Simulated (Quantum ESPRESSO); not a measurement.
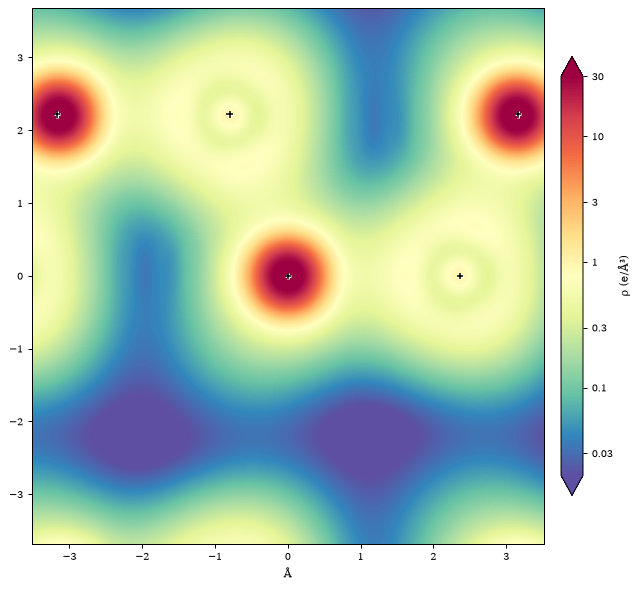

The valence electron density on a plane through atoms (crosses mark nuclei in the plane).

Theory: Kohn-Sham DFT of a periodic cell, PBE, SSSP 1.3 efficiency PBE (Quantum ESPRESSO 7.5).

Candidates:
A. VO$_{2}$, a = 5.02 Å, b = 3.07 Å, c = 5.05 Å, α = 90.00°, β = 107.92°, γ = 90.00°. Space group C2/m; a structure from a database of computed crystals, not necessarily the ambient phase; not relaxed (largest force 0.5 eV/Å); computed pressure about −8 GPa in this cell; spin-polarised.
B. TePb, a = 4.00 Å, b = 4.00 Å, c = 4.00 Å, α = 90.00°, β = 90.00°, γ = 90.00°. Space group Pm-3m; a structure from a database of computed crystals, not necessarily the ambient phase.
C. GaP, a = 3.84 Å, b = 3.84 Å, c = 6.33 Å, α = 90.00°, β = 90.00°, γ = 120.00°. Space group P6₃mc; a structure from a database of computed crystals, not necessarily the ambient phase; computed pressure about 2 GPa in this cell.

Which candidate gave the map?

Answer. Candidate C: GaP on the (110) plane of the conventional cell, which holds Ga and P. Ga–P (2.36 Å): the density is about 0.55 e/Å³ at the midpoint.

Time and hardware: 3 timed runs behind this (PBE single point; inputs of 2 to 4 atoms) took 46 s to 4.3 min of wall time each, on 1 to 2 threads or MPI ranks of various Arm Neoverse and Intel Xeon processors. The hosts were shared with other jobs, which can slow a run.
